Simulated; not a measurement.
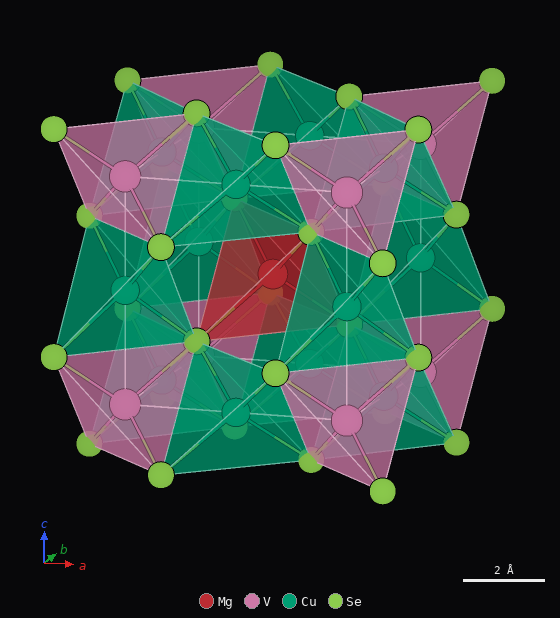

This is solid MgVCu$_{3}$Se$_{4}$ (set up in P-43m) in its unrelaxed database cell. The picture is a polyhedral view of the cell of the calculation, seen slightly off an axis.

Level of theory: DFT PBE, scalar-relativistic, plane waves, PAW. Settings: plane-wave cutoff 420 eV; k-point mesh 6 × 6 × 6; occupations gaussian; smearing width 0.1 eV; collinear spin.

Change: All lengths are scaled by +4.8 % (volume +15.1 %) and the Se atoms are displaced by 0.09 Å relative to the cell. No relaxation follows.

Predict the response.

Answer. Among the bonded contacts that change: Se–V 2.419 → 2.629 Å, Cu–Se 2.476 → 2.625 Å, Mg–Se 2.585 → 2.615 Å. The space group stays P-43m (No. 215). Energy change: +115 meV per atom. The pressure goes from 0.2 to −7.2 GPa. The largest forces, 1.4 eV/Å, act on 4 Se atoms of the calculation's cell. The forces point straight back along the displacements (cosine −1.00). The absolute magnetisation per cell goes from 2.42 to 2.98 μB (net moment 2.00 and 2.00 μB). Both are metals.

Drawn alike, the variant:

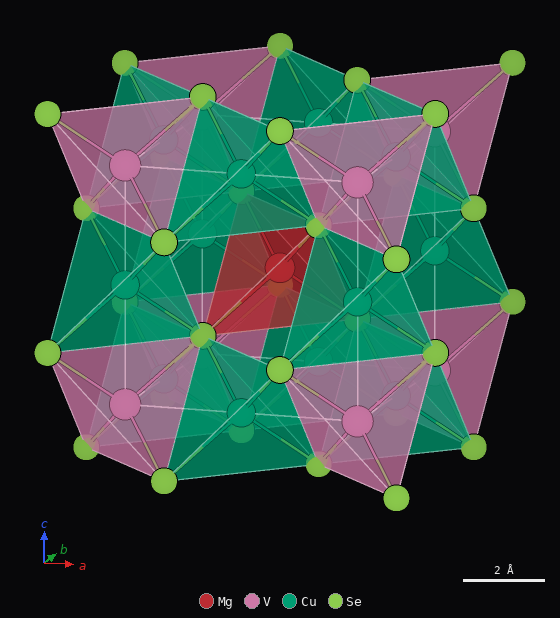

Timing: of two timed runs behind this (PBE single point; inputs of 9 atoms), the shorter took 3.6 min of wall time and the longer 3.9 min, on 2 threads of AMD EPYC (Zen 3). Launch command: `dft run input.yaml --threads 2 --pin off --max-ram 3584MiB --backend cpu --events-out ev --progress --plain --runs-dir out`. The hosts were shared with other jobs. The program was a development build.
